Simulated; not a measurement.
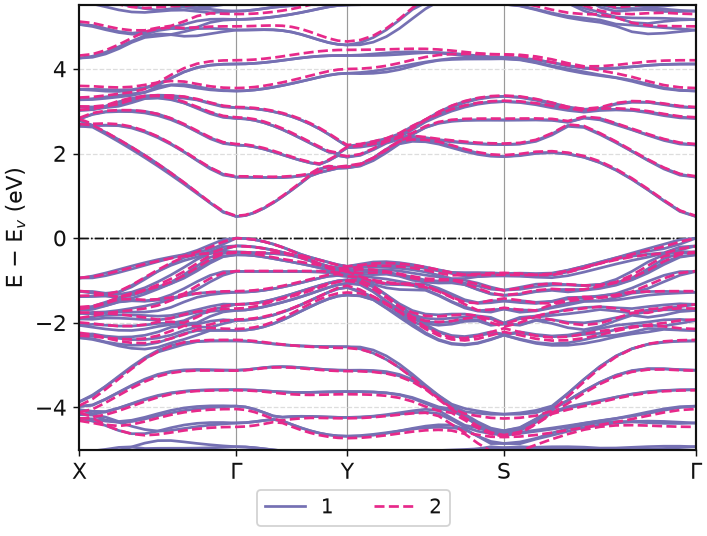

Band structures of a (110) slab cut from HgS (F-43m), ended by HgS planes, 10 atoms in the cell, by two methods on the same cell. Each is counted from its own valence-band top.

### Which curve is which? The methods: PBE+SOC, PBE.

1 is PBE+SOC; 2 is PBE. PBE+SOC gives a gap of 0.51 eV along the path and PBE gives a gap of 0.53 eV along the path. Spin-orbit coupling splits levels that are degenerate without it.

Settings. PBE+SOC: DFT PBE, spin-orbit coupling, plane waves, PAW, 8×6×1 k mesh, 420 eV cutoff. PBE: DFT PBE, scalar-relativistic, plane waves, PAW, no spin polarisation, 8×6×1 k mesh, 420 eV cutoff.

Of two timed runs behind this (inputs of 10 atoms), the shorter took 2.4 min of wall time and the longer 21 min, on 4 threads of Arm Neoverse V1. The hosts were shared with other jobs. The program was a development build.
